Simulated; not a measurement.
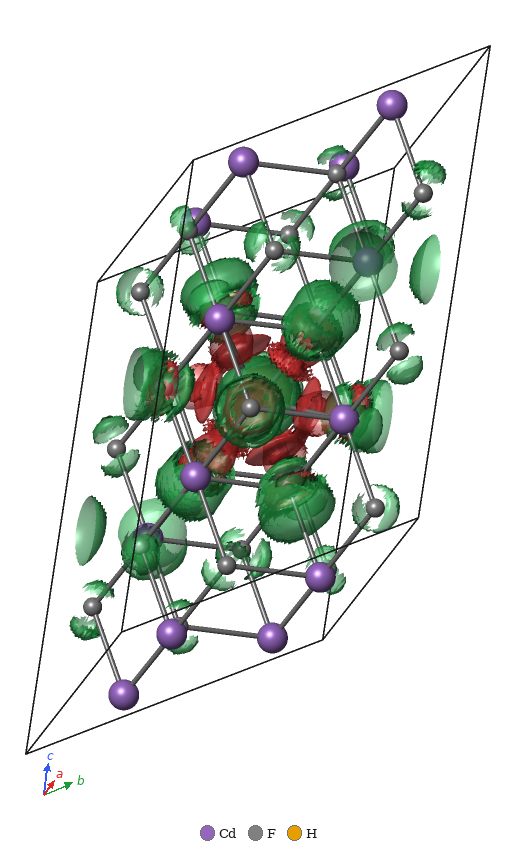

The picture shows: Interstitial H in CdF2 (36-site supercell, charge +1 at the neutral defect's positions). Change of density from the neutral defect, for each electron removed, positive where density is lost: green surfaces at +0.005 and red ones at −0.005 1/Å³, in the supercell (defect at the centre) seen at an oblique angle (the regions close to the nuclei are left out). Cores are masked to 0.9 Å (Cd), 0.6 Å (F) and 0.4 Å (H).

Host space group Fm-3m; k mesh 2×2×2, Gaussian smearing of 0.05 eV; spin-polarised; the charge is compensated by a uniform background, with no correction for the cell's size. Periodic copies of the defect are only 7.6 Å apart, so its states may overlap. The defect started at one place with small seeded moments; other sites and spin states weren't tried.

The calculation used an electronic-structure code, DFT PBE, scalar-relativistic, plane waves, PAW.

In a PAW calculation such maps are meaningful between the atoms, not at the nuclei.

### Where does the charge come from or go?

The map is the change of the whole density, so it holds the host's screening as well as the carrier: about 35 % of it stands above the even share that like atoms far from the site hold, and about 55 % lies on the nine atoms within 2.4 Å of the site, out of 37. The largest shares are on the H atom at the site (25 %).
- Shares are sums over atomic cells sized by the Bader volumes.
- The moment goes from 1.0 to 0.0 μB.
- The moment changes by about one μB, so the electron removed is of one spin; this alone doesn't say whether it belongs to the defect or to a host band.

Run times: 4 timed runs behind this (inputs of 36 to 37 atoms) needed 6.7 to 91 s of wall time each, on 4 threads of Intel Xeon Platinum 8581C (Emerald Rapids). Launch command: `dft run input.yaml --threads 4 --pin off --max-ram 10240MiB --backend cpu --events-out ev --progress --plain --runs-dir out`. The machines were shared with other jobs. The program was a development build.
